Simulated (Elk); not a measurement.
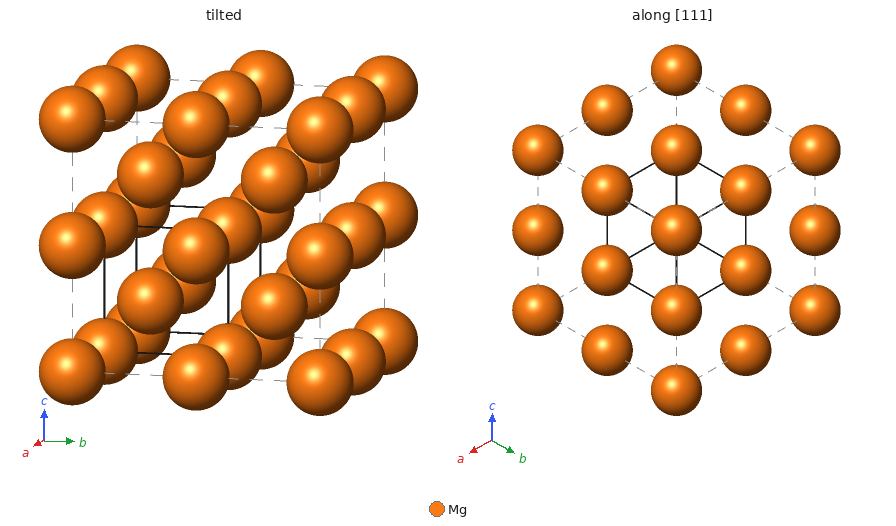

Drawn in the spheres-only manner and seen slightly off an axis and along [111]. The conventional unit cell (solid box) is repeated to 2×2×2 cells.

Describe the crystal.

- The element is magnesium.
- It belongs to space group Im-3m (No. 229) and has a body-centred cubic lattice.
- Its structure type: body-centred cubic (W type).
- The cell holds two atoms.
- Around each Mg lie eight Mg in a cubic arrangement.

The cell started as a structure as deposited in the Crystallography Open Database. Earlier steps of the study may have refined or changed the cell and positions. A calculation with Elk used it as input.

Timing: the Elk run behind this needed 17 s of wall time on one thread of Arm Neoverse N1. Launch command: `OMP_NUM_THREADS=1 elk`. The host was shared with other jobs.
